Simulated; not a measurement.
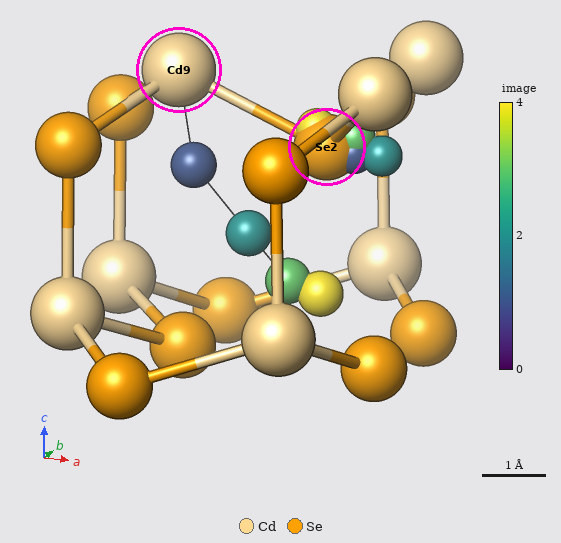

A search for the minimum-energy path of a defect cell of composition Cd₇Se₈ with a Cd vacancy (15 atoms in the cell) by the nudged elastic band. Images are numbered from 0 (start) to 4 (end). The start is drawn whole; smaller spheres mark the moving atoms (Se, Cd) in the later images, joined by lines and coloured by the number of the image. A ball-and-stick model of the atoms within 5.1 Å of the middle of the path, seen slightly off an axis. The atoms that move most are ringed. Bonds to atoms that aren't drawn are left out.

Theory: DFT, PAW plane waves, PBE. Run with plane-wave cutoff 420 eV; k-point mesh 2 × 2 × 2; cold smearing 0.15 eV; 3 movable images; climbing image; force threshold 0.05 eV/Å; iteration limit 40.

### What moves, how far, and at what cost in energy?

A Cd atom travels furthest, 4.21 Å from end to end, along [2 1 −3], on a path that bends up to 0.63 Å away from the straight line. At the highest image its nearest neighbour (Se) is 2.52 Å away, against 2.65 Å at the start, and the surrounding atoms stand up to 1.01 Å off the mean of their end positions. The two ends have the same energy, and the highest point, image 2, lies 0.74 eV above the start. The band converged in 15 iterations, with a climbing image at the top.

Limits of the set-up: the k-point mesh may be coarse for a cell with partly filled bands; the periodic images lie only 7.1 Å apart, so the values are limited by the cell's size.

The run took 11 min on 4 threads of AMD EPYC 7R43 64-Core Processor (Zen 3), with other jobs on the host, peak memory 2.8 GiB.
